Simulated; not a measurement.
```yaml
crystal:
  lattice:
    - [3.40916, 0.00000, 0.00000]
    - [0.00000, 3.40916, 0.00000]
    - [0.00000, 0.00000, 11.89658]
  atoms:
    - { symbol: Tl, position: [0.00000, 0.00000, 0.00000] }
    - { symbol: Tl, position: [0.50000, 0.50000, 0.50000] }
    - { symbol: Cu, position: [0.50000, 0.00000, 0.25000] }
    - { symbol: Cu, position: [0.00000, 0.50000, 0.75000] }
    - { symbol: Cu, position: [0.00000, 0.50000, 0.25000] }
    - { symbol: Cu, position: [0.50000, 0.00000, 0.75000] }
    - { symbol: S, position: [0.50000, 0.50000, 0.12819] }
    - { symbol: S, position: [0.00000, 0.00000, 0.62819] }
    - { symbol: S, position: [0.00000, 0.00000, 0.37181] }
    - { symbol: S, position: [0.50000, 0.50000, 0.87181] }
```

Space group I4/mmm; computed pressure about 30 GPa in this cell.

All numbers below come from Kohn-Sham DFT of a periodic cell, PBEsol, built-in PAW.

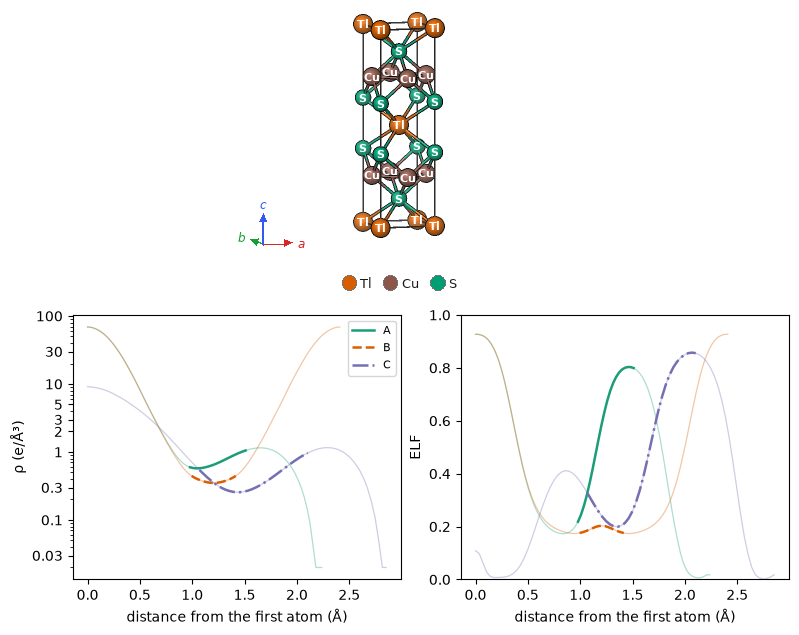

TlCu$_{2}$S$_{2}$. Valence charge density (pseudo) and ELF along straight lines between neighbouring atoms. Thin, pale parts lie inside the atomic spheres. The structure is drawn too.

Core electrons are frozen (PAW), and the valence fields are smoothed inside the atomic spheres.

Which curve belongs to which contact (Cu–Cu, Cu–S and Tl–S)? The first atom named is at distance zero.

Curve A: Cu–S (2.24 Å): ρ at the midpoint is about 0.59 e/Å³; the ELF peaks at about 0.80 in the valence shell of S, 0.8 Å from its nucleus, and is about 0.40 at the midpoint. Curve B: Cu–Cu (2.41 Å): the density is about 0.35 e/Å³ at the midpoint; the ELF is about 0.20 at the midpoint: no localised pair shows between them. Curve C: Tl–S (2.85 Å): ρ at the midpoint is about 0.26 e/Å³; the ELF peaks at about 0.85 in the valence shell of S, 0.8 Å from its nucleus, and drops to about 0.20 between the two atoms.

The PBEsol cell relaxation behind this (5 atoms in its input) needed 2.2 min of wall time on 2 threads of Arm Neoverse V1, with a peak memory of 0.6 GiB. Command: `dft run input.yaml --threads 2 --pin off --max-ram 5632MiB --backend cpu --events-out ev --progress --plain --runs-dir out`. The host was shared with other jobs. The program was a development build.
